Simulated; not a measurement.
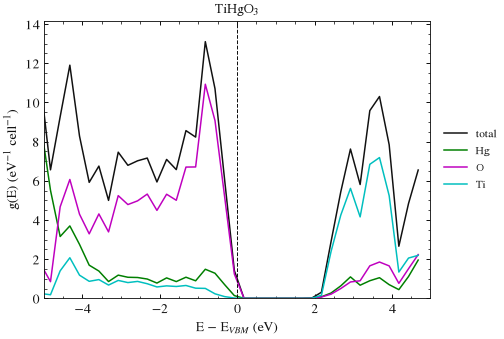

Density of states. Energies are counted from the top of the valence band. The partial curves are projected on Löwdin-orthogonalised atomic shells.

Structure: TiHgO₃, space group R-3c (No. 167), 10 atoms in the cell.

Computed with an electronic-structure code: DFT with r2SCAN, PAW plane waves, no spin polarisation, 7×7×7 k mesh, 500 eV cutoff, Fermi-Dirac smearing of 0.1 eV.

> Metal or insulator, going by the density of states?

There is a gap; over the k points computed it is 1.91 eV.

> What is the character of the states on either side of the gap?

By projected weight, the top eV of the valence band is O (85 %); the bottom eV of the conduction band is Ti (80 %).

Spin-orbit coupling is left out, which matters for Hg.

Time and hardware: the run behind this (10 atoms in its input) took 2.2 min of wall time on one thread (processor not recorded). The program was a development build.
